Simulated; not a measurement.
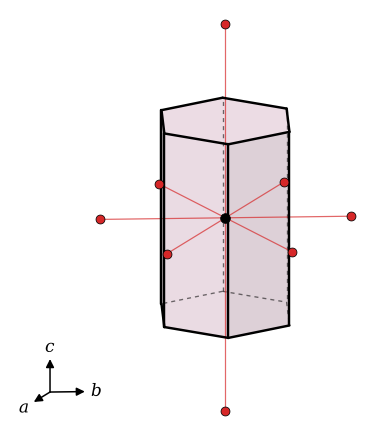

The Wigner–Seitz cell of the crystal's lattice, with lines to the lattice points that define its faces. Crystal: ScCuS2, the input geometry of an electronic-structure calculation (not necessarily at equilibrium). Symmetry computed with spglib at a tolerance of 0.002 Å; standard conventional cell.

a = 3.733 Å, b = 3.733 Å, c = 6.098 Å, α = 90.00°, β = 90.00°, γ = 120.00°; space group No. 156, P3m1.

**What is the cell's combinatorial type?**

A hexagonal prism: 8 faces (6 with 4 edges, 2 with 6 edges), 18 edges, 12 vertices. Its volume is that of the primitive cell, 73.6 Å³.

**Which lattice vectors do the faces bisect?**

| example | length (Å) | faces | edges of each | area (Å²) |
| --- | --- | --- | --- | --- |
| a + b | 3.73 | 6 | 4 | 13.1 |
| c | 6.10 | 2 | 6 | 12.1 |

The run behind this (8 atoms in its input) took 56 s of wall time on 2 threads of Arm Neoverse V1, with a peak memory of 0.82 GiB. The host was shared, and the program was a development build.
